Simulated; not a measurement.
Geometry relaxation, with input and output: TaN (part 3 of 3)

TaN (slab, 24 atoms in the cell); DFT PBE+D3(BJ), scalar-relativistic, plane waves, PAW, no spin polarisation; cutoff 420 eV, 3×3×1 k-mesh, Gaussian smearing of 0.1 eV. The structure derives from an entry of the Crystallography Open Database. The input holds or restrains some coordinates. It belongs to a series of runs on one base structure; here: clean slab, lower planes held.

Geometry of the input (Å; fractional positions):
```
5.7616  0.0000  0.0000
0.0000  5.8570  0.0000
0.0000  0.0000  21.9177
N  0.0000  0.7500  0.3650
N  0.0000  0.2500  0.3650
N  0.5000  0.7500  0.3650
N  0.5000  0.2500  0.3650
Ta 0.2500  0.0000  0.4036
Ta 0.2500  0.5000  0.4036
Ta 0.7500  0.0000  0.4036
Ta 0.7500  0.5000  0.4036
N  0.0000  0.5000  0.4807
N  0.0000  0.0000  0.4807
N  0.5000  0.5000  0.4807
N  0.5000  0.0000  0.4807
Ta 0.2500  0.7500  0.5193
Ta 0.2500  0.2500  0.5193
Ta 0.7500  0.7500  0.5193
Ta 0.7500  0.2500  0.5193
N  0.0000  0.2500  0.5964
N  0.0000  0.7500  0.5964
N  0.5000  0.2500  0.5964
N  0.5000  0.7500  0.5964
Ta 0.2500  0.5000  0.6350
Ta 0.2500  0.0000  0.6350
Ta 0.7500  0.5000  0.6350
Ta 0.7500  0.0000  0.6350
```

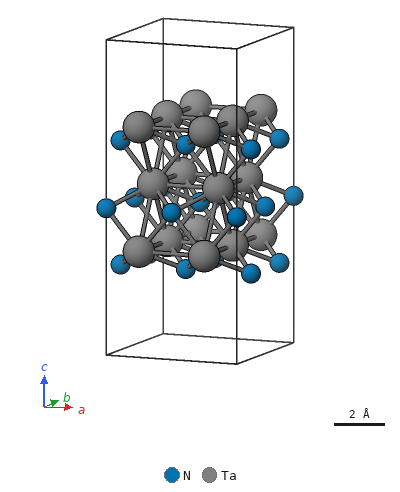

Fig. 1: The geometry at step 3 of the log (ball-and-stick view of the cell of the calculation, with the vacuum cut short, seen slightly off an axis).

What the program printed, continued
```
  k-point 0: bands = ["-65.2366", "-65.1958", "-65.1884", "-65.1489", "-64.9343", "-64.8914", "-64.8845", "-64.8526", "-64.8429", "-64.8185", "-64.8047", "-64.7717", "-32.2902", "-32.2870", "-32.1328", "-32.1315", "-32.0768", "-32.0509", "-31.9934", "-31.9509", "-31.8932", "-31.8483", "-31.7925", "-31.7078", "-31.6813", "-31.6710", "-31.6213", "-31.5654", "-31.5568", "-31.5251", "-31.5230", "-31.4453", "-31.4353", "-31.4335", "-31.3668", "-31.3654", "-31.3349", "-31.2583", "-31.2540", "-31.2162", "-31.1935", "-31.1678", "-31.1440", "-31.1050", "-30.9626", "-30.9199", "-30.8974", "-30.8363", "-13.8291", "-12.7501", "-12.4318", "-12.2644", "-12.1981", "-12.1113", "-11.8784", "-11.7997", "-10.8728", "-10.0710", "-9.5430", "-9.4817", "-5.3141", "-4.5672", "-4.3867", "-4.2185", "-4.1953", "-3.7723", "-3.6066", "-3.5506", "-3.3140", "-3.0112", "-2.6223", "-2.4037", "-2.2488", "-1.8888", "-1.8616", "-1.7953", "-1.7913", "-1.4888", "-1.3556", "-1.1285", "-1.0119", "-0.9216", "-0.9056", "-0.7650", "-0.4841", "-0.2756", "-0.2080", "-0.1490", "-0.1393", "-0.0067", "0.1631", "0.4336", "0.4901", "0.5469", "0.7585", "1.2596", "1.5100", "1.9354", "2.0895", "2.1029", "2.2154", "2.3032", "2.3652", "2.3917", "2.5050", "2.5596", "3.1666", "3.2827", "3.4834", "4.1269", "4.3274", "4.7218", "4.7500", "4.8215", "5.0760", "5.5793", "5.7494", "5.9137", "6.2130", "6.4588", "6.4656", "6.5010", "6.6112", "6.6784", "6.8923", "6.9362", "6.9508", "7.0062", "7.0759", "7.1230", "7.1255", "7.1298"]
  k-point 1: bands = ["-65.2265", "-65.2060", "-65.1786", "-65.1588", "-64.9237", "-64.9022", "-64.8742", "-64.8534", "-64.8440", "-64.8270", "-64.7964", "-64.7799", "-32.2490", "-32.1713", "-32.1267", "-32.0456", "-31.9826", "-31.9796", "-31.9529", "-31.9041", "-31.8102", "-31.7651", "-31.7648", "-31.7356", "-31.7188", "-31.7092", "-31.6734", "-31.6149", "-31.6143", "-31.5560", "-31.5347", "-31.4354", "-31.4258", "-31.4190", "-31.3866", "-31.3512", "-31.3293", "-31.2807", "-31.2786", "-31.2538", "-31.1982", "-31.1853", "-31.1777", "-31.1621", "-31.0842", "-30.9877", "-30.9464", "-30.9138", "-13.4757", "-12.6967", "-12.4929", "-12.3661", "-12.2826", "-12.0275", "-12.0263", "-11.8708", "-10.5493", "-9.9080", "-9.8896", "-9.6124", "-4.8218", "-4.0638", "-4.0547", "-4.0437", "-4.0063", "-3.9693", "-3.8366", "-3.4931", "-3.4766", "-2.8627", "-2.8425", "-2.3753", "-2.0921", "-2.0260", "-1.9879", "-1.7490", "-1.6413", "-1.4210", "-1.2375", "-1.1866", "-1.0344", "-1.0218", "-0.9412", "-0.8985", "-0.7115", "-0.5754", "-0.2869", "0.0207", "0.0936", "0.2259", "0.3508", "0.5593", "0.5739", "0.9511", "1.3427", "1.5209", "1.6769", "1.7509", "1.8101", "1.8516", "2.0350", "2.1708", "2.5044", "2.5956", "2.7059", "2.7168", "2.9139", "2.9353", "3.2572", "3.9060", "3.9816", "4.1194", "4.5113", "5.0076", "5.0208", "5.4401", "5.5241", "5.6697", "5.6712", "5.6983", "5.9644", "5.9759", "6.2482", "6.3609", "6.4626", "6.6367", "6.6428", "6.6859", "6.7501", "6.9248", "7.1223", "7.1566"]
  k-point 2: bands = ["-65.2246", "-65.2005", "-65.1841", "-65.1606", "-64.9219", "-64.8970", "-64.8793", "-64.8551", "-64.8406", "-64.8167", "-64.8068", "-64.7834", "-32.2515", "-32.1730", "-32.0882", "-32.0123", "-31.9593", "-31.9527", "-31.9290", "-31.8857", "-31.8712", "-31.7580", "-31.6728", "-31.6701", "-31.6380", "-31.6014", "-31.6003", "-31.5951", "-31.5844", "-31.5633", "-31.5497", "-31.5012", "-31.4931", "-31.4574", "-31.4417", "-31.4091", "-31.3598", "-31.3560", "-31.3368", "-31.2822", "-31.2374", "-31.1905", "-31.1792", "-31.1716", "-31.1274", "-31.1020", "-30.8992", "-30.8574", "-13.3885", "-12.5447", "-12.5100", "-12.3402", "-12.2207", "-12.1770", "-12.0204", "-11.9019", "-10.5801", "-9.9177", "-9.9134", "-9.6519", "-4.3931", "-4.2941", "-4.1545", "-4.1518", "-4.1266", "-4.0660", "-3.8694", "-3.0392", "-2.7780", "-2.6656", "-2.6476", "-2.4305", "-2.4138", "-1.9978", "-1.9788", "-1.8973", "-1.7890", "-1.6873", "-1.5985", "-1.5252", "-1.3944", "-0.9479", "-0.7675", "-0.7320", "-0.7048", "-0.6314", "-0.5258", "-0.3914", "-0.3133", "-0.1690", "0.5034", "0.7648", "1.0673", "1.3608", "1.4565", "1.4719", "1.5733", "1.6996", "1.9888", "2.0772", "2.1187", "2.5391", "2.5478", "2.6815", "2.7525", "2.7631", "2.9280", "3.2262", "3.4900", "3.8813", "4.1161", "4.1898", "4.2152", "4.3511", "5.0377", "5.1837", "5.3626", "5.6782", "5.9527", "6.0592", "6.1799", "6.2146", "6.3161", "6.3484", "6.4708", "6.6258", "6.7523", "6.9110", "6.9371", "6.9631", "7.0277", "7.1856"]
  k-point 3: bands = ["-65.2145", "-65.1942", "-65.1906", "-65.1706", "-64.9114", "-64.8900", "-64.8866", "-64.8656", "-64.8322", "-64.8153", "-64.8083", "-64.7917", "-32.0911", "-32.0549", "-32.0245", "-31.9768", "-31.9196", "-31.8706", "-31.8483", "-31.8416", "-31.8094", "-31.7770", "-31.7065", "-31.6935", "-31.6578", "-31.6455", "-31.6405", "-31.6266", "-31.5898", "-31.5847", "-31.5698", "-31.5197", "-31.5059", "-31.4469", "-31.4204", "-31.4098", "-31.3764", "-31.3561", "-31.3268", "-31.2783", "-31.2580", "-31.2537", "-31.2091", "-31.2033", "-31.1610", "-31.1213", "-31.0592", "-31.0119", "-13.1161", "-12.5467", "-12.4513", "-12.3670", "-12.3583", "-12.1205", "-12.0419", "-12.0261", "-10.3407", "-9.8878", "-9.8848", "-9.8782", "-4.0518", "-3.9023", "-3.7547", "-3.7387", "-3.7135", "-3.7087", "-3.6284", "-3.2159", "-2.9529", "-2.5452", "-2.5140", "-2.4001", "-2.3131", "-2.1629", "-2.0698", "-2.0502", "-1.9659", "-1.9391", "-1.5809", "-1.5180", "-1.4876", "-1.4572", "-1.2753", "-1.0964", "-0.6848", "-0.6818", "-0.3280", "-0.3253", "0.1232", "0.1295", "0.2458", "0.6069", "0.6820", "1.3141", "1.4957", "1.5101", "1.7073", "1.7963", "1.8243", "1.9163", "2.0020", "2.1437", "2.2894", "2.6143", "2.7299", "2.7764", "2.9325", "3.0097", "3.2819", "3.2867", "3.3875", "4.0457", "4.8297", "5.0544", "5.2664", "5.4716", "5.5403", "5.5452", "5.7447", "5.8908", "6.0931", "6.1693", "6.3148", "6.3883", "6.5989", "6.6419", "6.6472", "6.7236", "6.8421", "7.0272", "7.0409", "7.1108"]
--- Relaxed structure (4 steps of the walk, 3 accepted, 0 SCFs on fresh bases) ---
  F+E_penalty+E_count = -123817.48968061 eV   max|allowed force component| = 1.765e-2 eV/Å
  atoms:
    - { symbol: N, position: [0.0, 0.75, 0.3650014247999999] }
    - { symbol: N, position: [0.0, 0.25, 0.3650014247999999] }
    - { symbol: N, position: [0.5, 0.75, 0.3650014247999999] }
    - { symbol: N, position: [0.5, 0.25, 0.3650014247999999] }
    - { symbol: Ta, position: [0.25, 0.0, 0.40357244629999994] }
    - { symbol: Ta, position: [0.25, 0.5, 0.40357244629999994] }
    - { symbol: Ta, position: [0.7499999999999999, 0.0, 0.40357244629999994] }
    - { symbol: Ta, position: [0.7499999999999999, 0.5, 0.40357244629999994] }
    - { symbol: N, position: [0.0, 0.5, 0.48071448929999994] }
    - { symbol: N, position: [0.0, 0.0, 0.48071448929999994] }
    - { symbol: N, position: [0.5, 0.5, 0.48071448929999994] }
    - { symbol: N, position: [0.5, 0.0, 0.48071448929999994] }
    - { symbol: Ta, position: [0.25, 0.75, 0.520705964819648] }
    - { symbol: Ta, position: [0.25, 0.25, 0.520705964819648] }
    - { symbol: Ta, position: [0.7499999999999999, 0.75, 0.520705964819648] }
    - { symbol: Ta, position: [0.7499999999999999, 0.25, 0.520705964819648] }
    - { symbol: N, position: [0.0, 0.25, 0.5977707777742577] }
    - { symbol: N, position: [-1.2535154459002842e-35, 0.75, 0.5977707777742577] }
    - { symbol: N, position: [0.5, 0.25, 0.5977707777742577] }
    - { symbol: N, position: [0.5, 0.75, 0.5977707777742577] }
    - { symbol: Ta, position: [0.25, 0.5, 0.6372155213186247] }
    - { symbol: Ta, position: [0.25, 8.220596041984327e-36, 0.6372155213186247] }
    - { symbol: Ta, position: [0.7499999999999999, 0.5, 0.6372155213186247] }
    - { symbol: Ta, position: [0.7499999999999999, 8.220596041984327e-36, 0.6372155213186247] }
```

Trajectory as extended XYZ (Å, eV, eV/Å), 4 frames, from step=1 to step=4
```
24
Lattice="5.7616 0.0000 0.0000 0.0000 5.8570 0.0000 0.0000 0.0000 21.9177" Properties=species:S:1:pos:R:3:forces:R:3 step=1 energy=-123817.44346
N     0.0000    4.3928    8.0000    0.0000   0.0000   2.9834
N     0.0000    1.4643    8.0000    0.0000   0.0000   2.9834
N     2.8808    4.3928    8.0000    0.0000   0.0000   2.9834
N     2.8808    1.4643    8.0000    0.0000   0.0000   2.9834
Ta    1.4404    0.0000    8.8454    0.0000   0.0000  -3.6158
Ta    1.4404    2.9285    8.8454    0.0000   0.0000  -3.6158
Ta    4.3212    0.0000    8.8454    0.0000   0.0000  -3.6158
Ta    4.3212    2.9285    8.8454    0.0000   0.0000  -3.6158
N     0.0000    2.9285   10.5362    0.0000   0.0000   0.0510
N     0.0000    0.0000   10.5362    0.0000   0.0000   0.0510
N     2.8808    2.9285   10.5362    0.0000   0.0000   0.0510
N     2.8808    0.0000   10.5362    0.0000   0.0000   0.0510
Ta    1.4404    4.3928   11.3816    0.0000   0.0000   0.3872
Ta    1.4404    1.4643   11.3816    0.0000   0.0000   0.3872
Ta    4.3212    4.3928   11.3816    0.0000   0.0000   0.3872
Ta    4.3212    1.4643   11.3816    0.0000   0.0000   0.3872
N     0.0000    1.4643   13.0723    0.0000   0.0000  -0.0927
N     0.0000    4.3928   13.0723    0.0000   0.0000  -0.0927
N     2.8808    1.4643   13.0723    0.0000   0.0000  -0.0927
N     2.8808    4.3928   13.0723    0.0000   0.0000  -0.0927
Ta    1.4404    2.9285   13.9177    0.0000   0.0000   0.2870
Ta    1.4404    0.0000   13.9177    0.0000   0.0000   0.2870
Ta    4.3212    2.9285   13.9177    0.0000   0.0000   0.2870
Ta    4.3212    0.0000   13.9177    0.0000   0.0000   0.2870
24
Lattice="5.7616 0.0000 0.0000 0.0000 5.8570 0.0000 0.0000 0.0000 21.9177" Properties=species:S:1:pos:R:3:forces:R:3 step=2 energy=-123817.43042 accepted=F
N     0.0000    4.3928    8.0000    0.0000   0.0000   2.9801
N     0.0000    1.4643    8.0000    0.0000   0.0000   2.9801
N     2.8808    4.3928    8.0000    0.0000   0.0000   2.9801
N     2.8808    1.4643    8.0000    0.0000   0.0000   2.9801
Ta    1.4404    0.0000    8.8454    0.0000   0.0000  -3.0138
Ta    1.4404    2.9285    8.8454    0.0000   0.0000  -3.0138
Ta    4.3212    0.0000    8.8454    0.0000   0.0000  -3.0138
Ta    4.3212    2.9285    8.8454    0.0000   0.0000  -3.0138
N     0.0000    2.9285   10.5362    0.0000   0.0000   0.6535
N     0.0000    0.0000   10.5362    0.0000   0.0000   0.6535
N     2.8808    2.9285   10.5362    0.0000   0.0000   0.6535
N     2.8808    0.0000   10.5362    0.0000   0.0000   0.6535
Ta    1.4404    4.3928   11.4456    0.0000   0.0000  -0.2529
Ta    1.4404    1.4643   11.4456    0.0000   0.0000  -0.2529
Ta    4.3212    4.3928   11.4456    0.0000   0.0000  -0.2529
Ta    4.3212    1.4643   11.4456    0.0000   0.0000  -0.2529
N     0.0000    1.4643   13.1488    0.0000   0.0000  -0.0822
N     0.0000    4.3928   13.1488    0.0000   0.0000  -0.0822
N     2.8808    1.4643   13.1488    0.0000   0.0000  -0.0822
N     2.8808    4.3928   13.1488    0.0000   0.0000  -0.0822
Ta    1.4404    2.9285   14.0256    0.0000   0.0000  -0.2846
Ta    1.4404    0.0000   14.0256    0.0000   0.0000  -0.2846
Ta    4.3212    2.9285   14.0256    0.0000   0.0000  -0.2846
Ta    4.3212    0.0000   14.0256    0.0000   0.0000  -0.2846
24
Lattice="5.7616 0.0000 0.0000 0.0000 5.8570 0.0000 0.0000 0.0000 21.9177" Properties=species:S:1:pos:R:3:forces:R:3 step=3 energy=-123817.48892
N     0.0000    4.3928    8.0000    0.0000   0.0000   2.9838
N     0.0000    1.4643    8.0000    0.0000   0.0000   2.9838
N     2.8808    4.3928    8.0000    0.0000   0.0000   2.9838
N     2.8808    1.4643    8.0000    0.0000   0.0000   2.9838
Ta    1.4404    0.0000    8.8454    0.0000   0.0000  -3.3209
Ta    1.4404    2.9285    8.8454    0.0000   0.0000  -3.3209
Ta    4.3212    0.0000    8.8454    0.0000   0.0000  -3.3209
Ta    4.3212    2.9285    8.8454    0.0000   0.0000  -3.3209
N     0.0000    2.9285   10.5362    0.0000   0.0000   0.3431
N     0.0000    0.0000   10.5362    0.0000   0.0000   0.3431
N     2.8808    2.9285   10.5362    0.0000   0.0000   0.3431
N     2.8808    0.0000   10.5362    0.0000   0.0000   0.3431
Ta    1.4404    4.3928   11.4123    0.0000   0.0000   0.0471
Ta    1.4404    1.4643   11.4123    0.0000   0.0000   0.0471
Ta    4.3212    4.3928   11.4123    0.0000   0.0000   0.0471
Ta    4.3212    1.4643   11.4123    0.0000   0.0000   0.0471
N     0.0000    1.4643   13.1063    0.0000   0.0000  -0.0683
N     0.0000    4.3928   13.1063    0.0000   0.0000  -0.0683
N     2.8808    1.4643   13.1063    0.0000   0.0000  -0.0683
N     2.8808    4.3928   13.1063    0.0000   0.0000  -0.0683
Ta    1.4404    2.9285   13.9675    0.0000   0.0000   0.0152
Ta    1.4404    0.0000   13.9675    0.0000   0.0000   0.0152
Ta    4.3212    2.9285   13.9675    0.0000   0.0000   0.0152
Ta    4.3212    0.0000   13.9675    0.0000   0.0000   0.0152
24
Lattice="5.7616 0.0000 0.0000 0.0000 5.8570 0.0000 0.0000 0.0000 21.9177" Properties=species:S:1:pos:R:3:forces:R:3 step=4 energy=-123817.48968
N     0.0000    4.3928    8.0000    0.0000   0.0000   2.9838
N     0.0000    1.4643    8.0000    0.0000   0.0000   2.9838
N     2.8808    4.3928    8.0000    0.0000   0.0000   2.9838
N     2.8808    1.4643    8.0000    0.0000   0.0000   2.9838
Ta    1.4404    0.0000    8.8454    0.0000   0.0000  -3.3198
Ta    1.4404    2.9285    8.8454    0.0000   0.0000  -3.3198
Ta    4.3212    0.0000    8.8454    0.0000   0.0000  -3.3198
Ta    4.3212    2.9285    8.8454    0.0000   0.0000  -3.3198
N     0.0000    2.9285   10.5362    0.0000   0.0000   0.3405
N     0.0000    0.0000   10.5362    0.0000   0.0000   0.3405
N     2.8808    2.9285   10.5362    0.0000   0.0000   0.3405
N     2.8808    0.0000   10.5362    0.0000   0.0000   0.3405
Ta    1.4404    4.3928   11.4127    0.0000   0.0000   0.0054
Ta    1.4404    1.4643   11.4127    0.0000   0.0000   0.0054
Ta    4.3212    4.3928   11.4127    0.0000   0.0000   0.0054
Ta    4.3212    1.4643   11.4127    0.0000   0.0000   0.0054
N     0.0000    1.4643   13.1018    0.0000   0.0000  -0.0177
N     0.0000    4.3928   13.1018    0.0000   0.0000  -0.0177
N     2.8808    1.4643   13.1018    0.0000   0.0000  -0.0177
N     2.8808    4.3928   13.1018    0.0000   0.0000  -0.0177
Ta    1.4404    2.9285   13.9663    0.0000   0.0000   0.0078
Ta    1.4404    0.0000   13.9663    0.0000   0.0000   0.0078
Ta    4.3212    2.9285   13.9663    0.0000   0.0000   0.0078
Ta    4.3212    0.0000   13.9663    0.0000   0.0000   0.0078
```

Key numbers

```csv
quantity,value
outcome,converged under the restraints of the input
electrons treated,216
free energy,−123817.4897 eV
"work function, top face",5.41 eV
"work function, bottom face",6.29 eV
Fermi energy,3.220 eV
gap on the k-point mesh,none (metallic)
final volume,739.63 Å³
work function (upper face),5.41 eV
"largest force (length of the vector) at the end, held atoms and coordinates included",3.320 eV/Å
hardware,"4 threads of Intel Xeon @ 2.50GHz (Skylake/Cascade Lake), 32 GiB of memory available, shared host"
wall time,54 s (CPU time 3.1 min)
peak memory,1.9 GiB
```

Warnings of the run: the exchange-correlation potential is rough where the density is thin. Spin–orbit coupling is left out, which matters for Ta.
